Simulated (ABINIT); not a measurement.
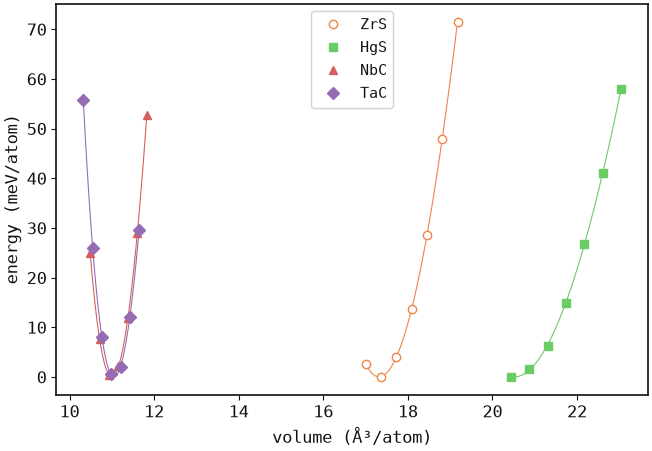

**Figure.** Energy against volume, with one curve for each compound, for HgS, NbC, TaC and ZrS (all in space group Fm-3m (No. 225)).

Settings that differ: ZrS: k mesh 9×9×9; HgS: k mesh 8×8×8; NbC: k mesh 10×10×10; TaC: k mesh 10×10×10.

The fitted equilibrium volumes, smallest first, are NbC 11.000, TaC 11.053, ZrS 17.320, HgS 20.508 Å³/atom. The fitted bulk moduli, smallest first, are HgS 71.9, ZrS 139.2, NbC 308.4, TaC 328.9 GPa.

How it was computed, with ABINIT 10.8.3: plane-wave DFT, no spin polarisation; energies at scaled volumes of the given cell, shape and fractions fixed, counted from the fit's minimum, third-order Birch-Murnaghan fit. Level: RPBE with D4.

occupations Fermi–Dirac; smearing width 0.05 eV; potentials JTH PAW PBE v2.0; wave cutoff 544.2 eV.

Note: the fit and the printed pressures may not fully agree, or the minimum may lie near the end of the range (HgS); pressures at fixed basis lie under the slope of the energies; spin-orbit coupling left out, heavy elements (HgS).

Input of one of the runs behind the figure:
```
import json, os
import numpy as np
from ase.eos import EquationOfState
from ase.units import GPa
from ase.calculators.mixing import SumCalculator
from dftd4.ase import DFTD4
from ase.calculators.abinit import Abinit, AbinitProfile
from ase import Atoms

atoms = Atoms(['Nb', 'C'],
              cell=[[0.0, 2.23455, 2.23455], [2.23455, 0.0, 2.23455], [2.23455, 2.23455, 0.0]],
              scaled_positions=[[0.0, 0.0, 0.0], [0.5, 0.5, 0.5]],
              pbc=True)

profile = AbinitProfile(command='abinit', pp_paths=[os.path.abspath('pseudos')])
params = dict(
    pps='pawxml', xc='PBE',
    ecut=544.2277,
    pawecutdg=1088.4554,
    kptopt=1,
    ngkpt=[10, 10, 10],
    nshiftk=1,
    shiftk=[0.0, 0.0, 0.0],
    ixc=15,
    nband=13,
    occopt=3,
    tsmear=0.05,
    nstep=100,
    tolvrs=1e-09,
    prtwf=0,
    prtden=0,
)

cell0 = atoms.cell.copy()
volumes, energies = [], []
for i, x in enumerate([0.94, 0.96, 0.98, 1.0, 1.02, 1.04, 1.06]):
    atoms.set_cell(cell0 * x ** (1 / 3), scale_atoms=True)
    atoms.calc = SumCalculator([Abinit(profile=profile, directory=f'v{i}', **params), DFTD4(method='rpbe')])
    volumes.append(atoms.get_volume() / len(atoms))
    dft, disp = atoms.calc.mixer.calcs
    energies.append((dft.get_property('free_energy', atoms) + disp.get_property('energy', atoms)) / len(atoms))
    print(f'{x:5.2f} {volumes[-1]:10.5f} A^3/atom {energies[-1]:14.6f} eV/atom', flush=True)
    json.dump(dict(volumes=volumes, energies=energies), open('results.json', 'w'))
v0, e0, b0 = EquationOfState(volumes, energies, eos='birchmurnaghan').fit()
print(f'V0 {v0:.4f} A^3/atom  E0 {e0:.6f} eV/atom  B0 {b0 / GPa:.2f} GPa')
```

Run as:
```bash
python run.py
```

Run times: 4 timed runs behind this (RPBE+D4 equation of state; inputs of 2 atoms) took 1.7 to 6.9 min of wall time each, on one thread of various Arm Neoverse processors. The hosts were shared with other jobs, which can slow a run.
